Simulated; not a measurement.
```cif
data_structure
_symmetry_space_group_name_H-M 'P 1'
_symmetry_Int_Tables_number 1
_cell_length_a 3.6785
_cell_length_b 12.2436
_cell_length_c 4.0775
_cell_angle_alpha 90.000
_cell_angle_beta 90.000
_cell_angle_gamma 90.000
_cell_volume 183.64
loop_
_atom_site_label
_atom_site_type_symbol
_atom_site_fract_x
_atom_site_fract_y
_atom_site_fract_z
_atom_site_occupancy
Ti1 Ti 0.50000 0.84228 0.00000 1
Ti2 Ti 0.00000 0.65772 0.00000 1
Ti3 Ti 0.00000 0.34228 0.00000 1
Ti4 Ti 0.50000 0.15772 0.00000 1
Al1 Al 0.00000 0.00000 0.00000 1
Al2 Al 0.50000 0.67171 0.50000 1
Al3 Al 0.00000 0.82829 0.50000 1
Al4 Al 0.50000 0.00000 0.50000 1
Al5 Al 0.50000 0.50000 0.00000 1
Al6 Al 0.00000 0.17171 0.50000 1
Al7 Al 0.50000 0.32829 0.50000 1
Al8 Al 0.00000 0.50000 0.50000 1
```

Space group Cmmm; changed on purpose from its base cell (uniaxial strain along a, b, c and atoms relaxed: -6.0 %); computed pressure about 4 GPa in this cell; computed without spin polarisation.

Level of theory: DFT r2SCAN, scalar-relativistic, plane waves, PAW.

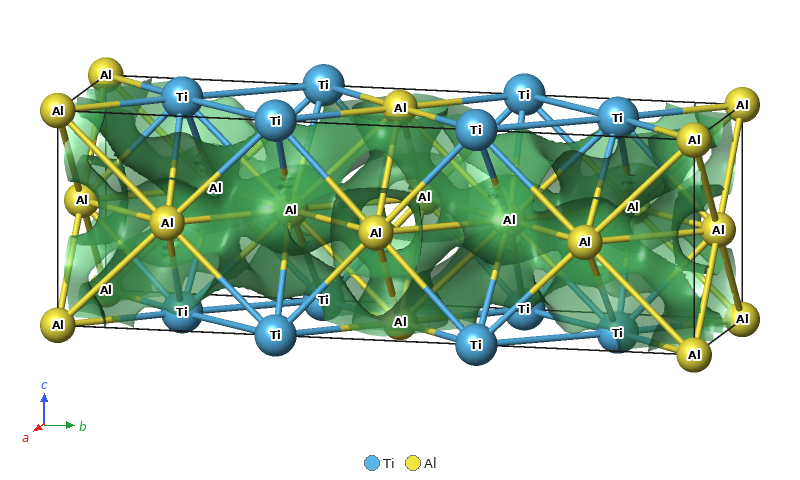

TiAl₂. Isosurface of the ELF at 0.55 (green), seen slightly off an axis. Only the valence region is drawn (cores and ρ < 0.01 e/Å³ removed). Sticks mark near contacts.

Core electrons are frozen (PAW), and the valence fields are smoothed inside the atomic spheres.

What do the ELF domains correspond to?

Answer. The surface consists of one network that runs through the whole crystal, counted in one cell of 12 atoms. Regions shared between cells count once.

Values along some short contacts:
Al–Al (2.66 Å): the ELF peaks at about 0.70 between the atoms. Ti–Al (2.67 Å): the ELF is about 0.35 at the midpoint.

Does the calculation give a band gap?

Answer. It is gapless in this calculation (a metal or semimetal).

The r2SCAN cell relaxation behind this (12 atoms in its input) took 2.7 min (wall time) on one thread of AMD EPYC 9R45 (Zen 5), with a peak memory of 1.3 GiB. Command: `dft run input.yaml --threads 1 --pin off --max-ram 2560MiB --backend cpu --events-out ev --progress --plain --runs-dir out`. The host was shared, and the program was a development build.
